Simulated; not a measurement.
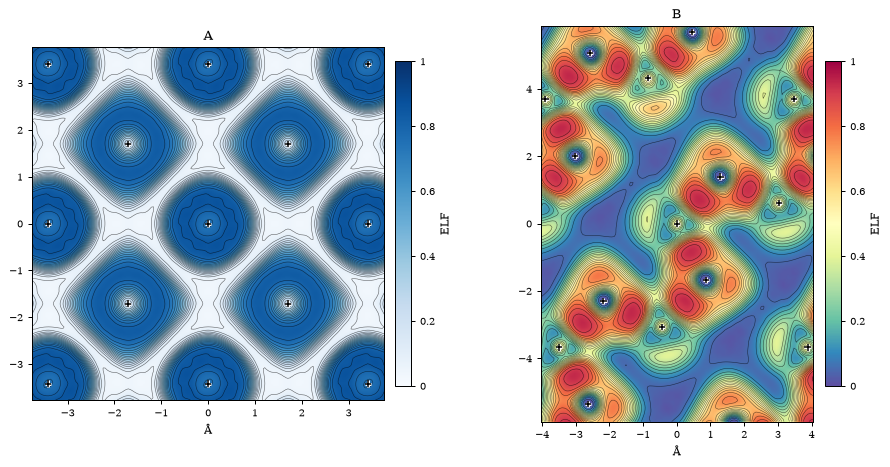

The electron localisation function of 2 systems, each on a plane through atoms (crosses mark nuclei in the plane).

Method: DFT PBE, scalar-relativistic, plane waves, PAW.

System 1: Si18C17 (cell charge +1, with a compensating background) (cell with a defect), the (101̄) plane of the calculation cell. Spin-polarised.

```
Si C
1.0
     0.00000    5.35539    5.07429
    -4.63790   -2.67770    5.07429
     4.63790   -2.67770    5.07429
Si C
18 17
Direct
  0.38463 0.71854 0.38400
  0.72268 0.72187 0.05410
  0.38814 0.38820 0.72229
  0.38804 0.05651 0.05409
  0.72262 0.38805 0.38778
  0.05440 0.72191 0.72232
  0.05509 0.38889 0.05478
  0.72227 0.05606 0.72206
  0.05427 0.05645 0.38778
  0.44323 0.77703 0.78244
  0.78265 0.77683 0.44292
  0.44301 0.44519 0.11106
  0.44307 0.11612 0.44305
  0.77838 0.44423 0.77811
  0.11136 0.77681 0.11108
  0.11145 0.44517 0.44269
  0.77832 0.11214 0.11016
  0.11040 0.11220 0.77812
  0.84524 0.84847 0.18051
  0.51470 0.51462 0.84494
  0.51464 0.17903 0.18053
  0.84530 0.51440 0.51443
  0.18073 0.84852 0.84499
  0.18041 0.51421 0.18012
  0.84712 0.18094 0.84690
  0.18063 0.17907 0.51445
  0.23647 0.57026 0.57040
  0.57082 0.57007 0.23598
  0.23600 0.23681 0.90259
  0.23621 0.90467 0.23593
  0.56960 0.23560 0.56935
  0.90297 0.56981 0.90261
  0.90291 0.23672 0.23565
  0.56965 0.90346 0.90184
  0.90186 0.90340 0.56934
```

System 2: CaO, the (100) plane of the calculation cell. Space group Fm-3m; a cell that goes back to a database of computed crystals (as listed there, or changed since), not necessarily the ambient phase.

```
Ca O
1.0
     5.86516    3.41603   -0.76858
    -5.86516    3.41603    0.76858
    -1.22984   -3.41603    5.78703
Ca O
8 8
Direct
  0.75000 0.50000 0.50000
  0.25000 0.50000 0.50000
  0.75000 0.00000 0.50000
  0.25000 0.00000 0.50000
  0.75000 0.00000 0.00000
  0.25000 0.00000 0.00000
  0.75000 0.50000 0.00000
  0.25000 0.50000 0.00000
  0.25000 0.25000 0.25000
  0.75000 0.25000 0.25000
  0.25000 0.75000 0.25000
  0.75000 0.75000 0.25000
  0.75000 0.75000 0.75000
  0.25000 0.75000 0.75000
  0.75000 0.25000 0.75000
  0.25000 0.25000 0.75000
```

Q: Match each panel to its system.

A: Panel A is system 2, CaO: the plane holds Ca and O. Ca–O (2.41 Å): the ELF is about 0.10 at the midpoint (an ionic contact with no shared pair). Panel B is system 1, Si18C17: the plane holds Si and C. Si–C (1.91 Å): the ELF peaks at about 0.95 between the atoms, as expected for a covalent bond.

Wall time of the runs: PBE relaxation (35 atoms), 96 s on 4 threads of Arm Neoverse V1; PBE cell relaxation (16 atoms), 3.7 min on 2 threads of Arm Neoverse V2. Launch command of the longer: `dft run input.yaml --threads 2 --pin off --max-ram 5120MiB --backend cpu --events-out ev --progress --plain --runs-dir out`. This isn't a like-for-like benchmark. The hosts were shared with other jobs. The program was a development build.
